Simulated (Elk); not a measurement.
Structure data:

```
Y Au
1.0
     3.50679    0.00000    0.00000
     0.00000    3.50679    0.00000
     0.00000    0.00000    3.66577
Y Au
1 1
Direct
  0.50000 0.50000 0.50000
  0.00000 0.00000 0.00000
```

### What does this file describe?

Formula: YAu. Its lattice is primitive tetragonal, its space group P4/mmm (No. 123). Content of the cell: 1 Y, 1 Au (Z = 1).

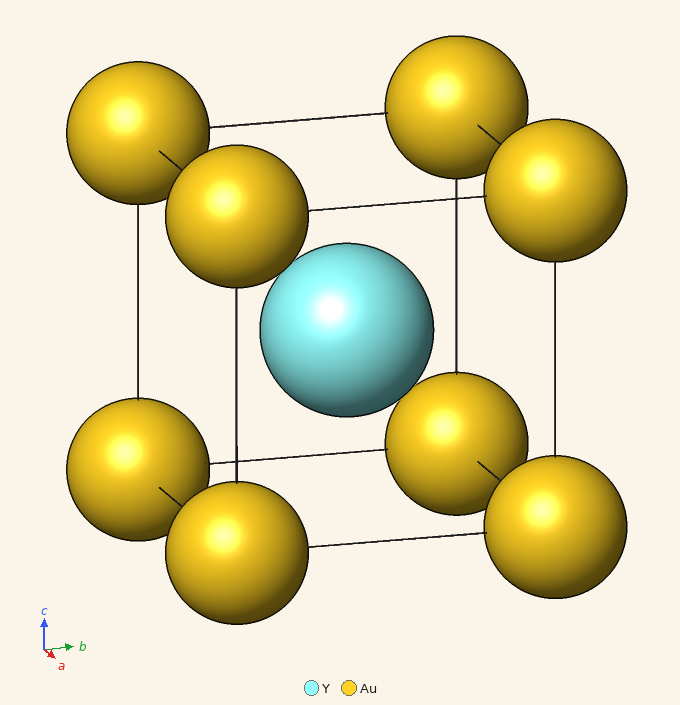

Crystal structure, spheres-only style, seen slightly off an axis. The lines enclose the conventional unit cell; boundary atoms appear with their images. Colours: yttrium light teal, gold yellow.

The initial geometry was a structure as deposited in the Crystallography Open Database. The cell was then strained or its atoms displaced on purpose. An electronic-structure calculation with Elk was run on it.

Cost: the Elk run behind this (2 atoms in its input) took 77 s of wall time on one thread of Arm Neoverse N1. The command was `OMP_NUM_THREADS=1 elk`. The host was shared with other jobs.
